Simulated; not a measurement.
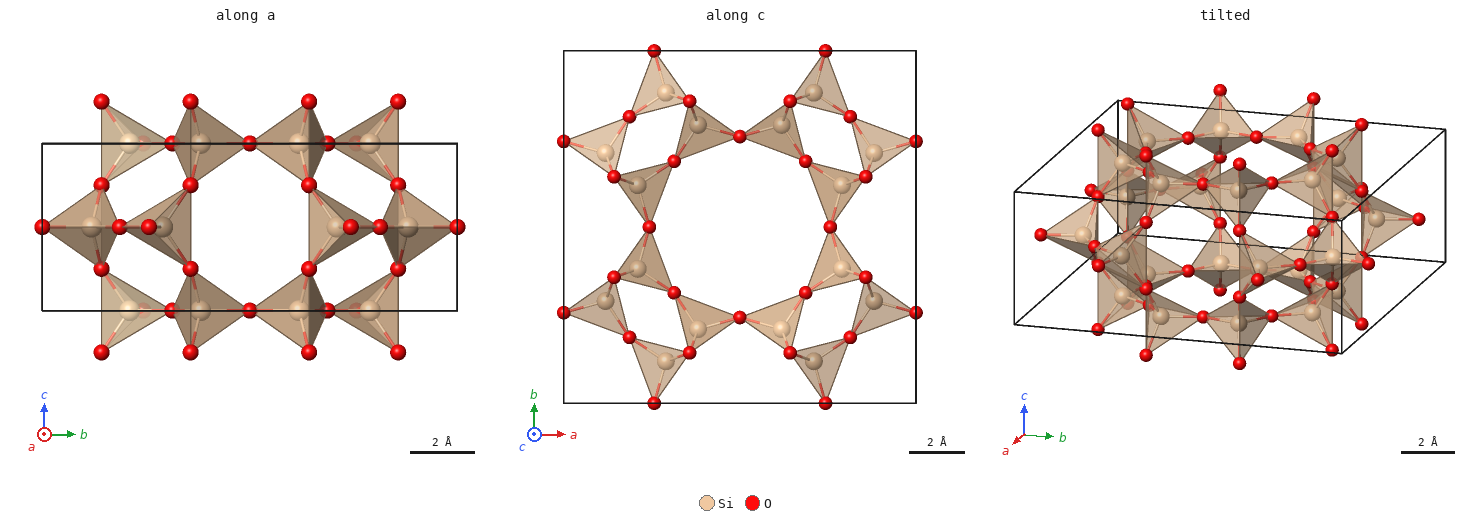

The structure above is drawn in polyhedral style and viewed along the a axis, along the c axis and slightly off an axis. One conventional unit cell is framed, with atoms on its boundary repeated. Some atoms of the next cells are drawn as well.

In words:

Chemical formula SiO2. Space group: I4/mmm (No. 139). Lattice: body-centred tetragonal. It has 48 atoms to the cell (16 Si, 32 O). The polyhedra are SiO4 tetrahedra; they share corners. The Si atoms are each bonded to four O in a tetrahedral arrangement at about 1.6 Å. About every O there are two Si in a bent arrangement at about 1.6 Å. The bonds build a three-dimensional framework.

The starting point was a structure listed in the Materials Project. The geometry was optimised with DFT LDA, scalar-relativistic, plane waves, PAW.

Time and hardware: the LDA cell relaxation behind this (24 atoms in its input) needed 2.1 min (wall time) on 4 threads of Intel Xeon at 2.7 GHz, with a peak memory of 1.7 GiB. The host was shared, so the time is rough. The program was a development build.
